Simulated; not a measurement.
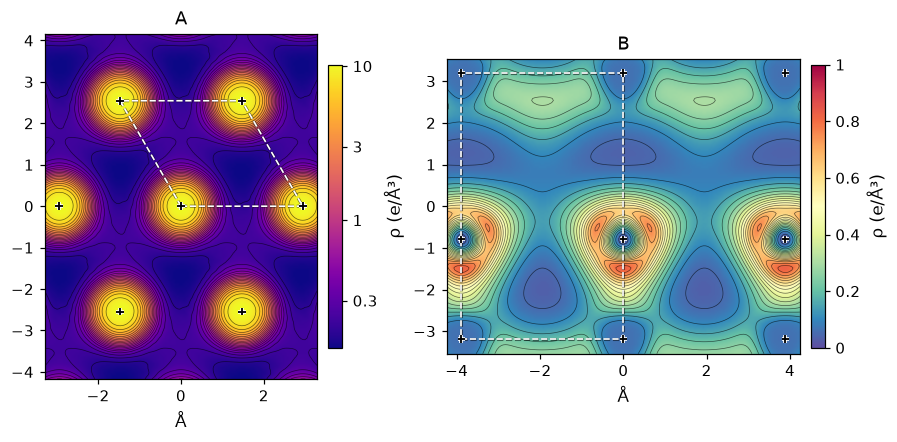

The valence charge density (pseudo) of 2 systems, each on a plane through atoms (crosses mark nuclei in the plane).

The calculation used DFT PBE, scalar-relativistic, plane waves, PAW.

System 1: Ti, the (001) plane of the conventional cell. Space group P6₃/mmc; a cell that goes back to a database of computed crystals (as listed there, or changed since), not necessarily the ambient phase; computed without spin polarisation.

```
Ti
1.0
     2.93905    0.00000    0.00000
    -1.46953    2.54529    0.00000
     0.00000    0.00000    4.64936
Ti
2
Direct
  0.33333 0.66667 0.25000
  0.66667 0.33333 0.75000
```

System 2: AlP, the (100) plane of the conventional cell. Space group P6₃mc; a cell that goes back to a database of computed crystals (as listed there, or changed since), not necessarily the ambient phase.

```
CELL_PARAMETERS angstrom
3.88762 0.00000 0.00000
-1.94381 3.36678 0.00000
0.00000 0.00000 6.38084
ATOMIC_POSITIONS crystal
Al 0.33333 0.66667 0.00005
Al 0.66667 0.33333 0.50005
P 0.33333 0.66667 0.37495
P 0.66667 0.33333 0.87495
```

Q: Which map belongs to which system?

A: Panel A is system 1, Ti: the plane holds Ti. Ti–Ti (2.94 Å): ρ at the midpoint is about 0.19 e/Å³. Panel B is system 2, AlP: the plane holds Al and P. Al–P (2.39 Å): ρ is about 0.5 e/Å³ halfway.

Timing: of two timed runs behind this (PBE cell relaxation; inputs of 2 to 4 atoms), the shorter took 2.8 s of wall time and the longer 10 s, on 2 to 8 threads of Arm Neoverse V1 or Intel Xeon 6975P-C (Granite Rapids). Launch command of the longer: `dft run input.yaml --threads 2 --pin off --max-ram 5120MiB --backend cpu --events-out ev --progress --plain --runs-dir out`. The hosts were shared, and the program was a development build.
